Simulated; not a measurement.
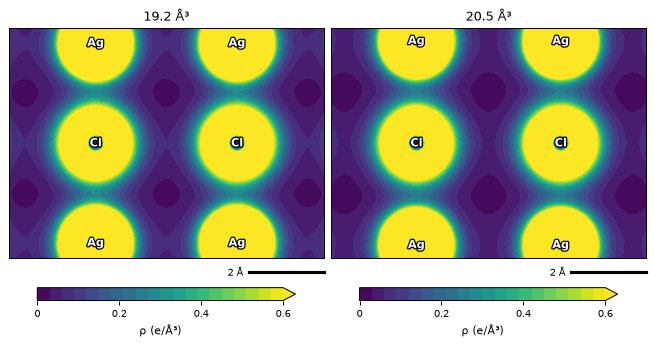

AgCl. The valence electron density of cells scaled evenly to different volumes (given per atom above each panel), on the (011̄) plane of each (indices in the axes of the cell below), at one length scale and on one colour scale.

Method: Kohn-Sham DFT of a periodic cell, HSE06, built-in PAW.

Core electrons are frozen (PAW), and the valence fields are smoothed inside the atomic spheres.

The largest cell:

```yaml
crystal:
  lattice:
    - [0.00000, 2.73500, 2.73500]
    - [2.73500, 0.00000, 2.73500]
    - [2.73500, 2.73500, 0.00000]
  atoms:
    - { symbol: Ag, position: [0.00000, 0.00000, 0.00000] }
    - { symbol: Cl, position: [0.50000, 0.50000, 0.50000] }
```

| volume (Å³/atom) | Ag–Cl contact in the plane (Å) | ρ at its midpoint (e/Å³) | pressure (GPa) | gap on the mesh (eV) | 
| --- | --- | --- | --- | --- |
| 19.23 | 2.679 | 0.272 | 8.0 | 2.39 | 
| 20.05 | 2.717 | ? | ? | ? | 
| 20.46 | 2.735 | 0.243 | 3.7 | 2.40 | 

Q: What values belong in the row with question marks?

A: Over the known rows ln ρ falls by 2.01 per Å of Ag–Cl distance (the line through the two), which gives 0.252 e/Å³ at 2.717 Å; the calculation gives 0.252 e/Å³. For the pressure, a straight line in volume between the neighbouring rows gives 5.1 GPa; the calculation gives 4.9. For the gap on the mesh, a straight line in volume between the neighbouring rows gives 2.40 eV; the calculation gives 2.39.

Cost: 3 timed runs behind this (HSE06 single point; inputs of 2 atoms) needed 12 to 17 s of wall time each, on one NVIDIA H100 GPU, with 2 threads of AMD EPYC 7R13 (Zen 3). The hosts were shared, so the times are rough. The program was a development build.
